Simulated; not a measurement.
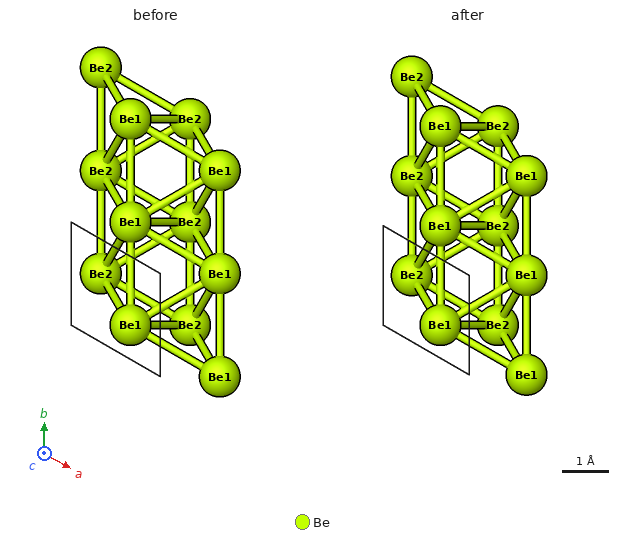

The structure of crystalline Be (set up in P6_3/mmc) before (left) and after (right) a relaxation, at one scale.

Style: ball-and-stick. Shown: the cell of the calculation, repeated 2 × 3 × 1 with one cell outlined, along the c axis.

The run lets cell and atoms move.

Method: Kohn-Sham DFT of a periodic cell, PBEsol, built-in PAW.

The input:
```yaml
crystal:
  lattice:
    - [2.2853, 0.0, 0.0]
    - [-1.14265, 1.9791278553, 0.0]
    - [0.0, 0.0, 3.5842]
  atoms:
    - { symbol: Be, position: [0.6666666667, 0.3333333333, 0.75] }
    - { symbol: Be, position: [0.3333333333, 0.6666666667, 0.25] }
hamiltonian:
  xc: pbesol
  pseudopotentials: { kind: paw }
kpoints:
  mp_grid: { grid: [13, 13, 8] }
scf:
  occupations: { method: fermi_dirac, width: 0.05 }
output:
  forces: true
  stress: true
  eigenvalues: true
relax:
  f_tol: 0.01
  max_steps: 40
  cell: { stress_tol: 0.05, p_target: 10.0 }
```

Launched with:
```bash
dft run input.yaml --threads 2 --pin off --max-ram 5632MiB --backend cpu --events-out ev --progress --plain --runs-dir out
```

Summarise the run.

Answer. Over 4 accepted moves (6 points after the start) the energy rises by 12.9 meV per atom. With the target pressure of 10 GPa, the enthalpy E + pV changes by −37.3 meV per atom. All forces vanish by symmetry, so only the cell relaxes. The pressure goes from −3.85 to 10.00 GPa. At 2 points the geometry stayed and the basis and grid were re-selected for the new cell (energy shift of 0.1 meV per atom at most each time). The atoms keep their places relative to the cell (all moves are under 0.005 Å). Cell: a = b 2.285 → 2.205 Å (−3.5 %), c 3.584 → 3.468 Å (−3.2 %). Volume −9.9 %. Near-neighbour distances that change, for instance: Be1–Be1 2.285 → 2.205 Å, Be1–Be2 2.225 → 2.151 Å. The space group stays P6_3/mmc (No. 194). The run took 1.5 s on 2 threads of AMD EPYC 9R45 96-Core Processor (Zen 5), with other jobs on the host, peak memory 0.34 GiB.
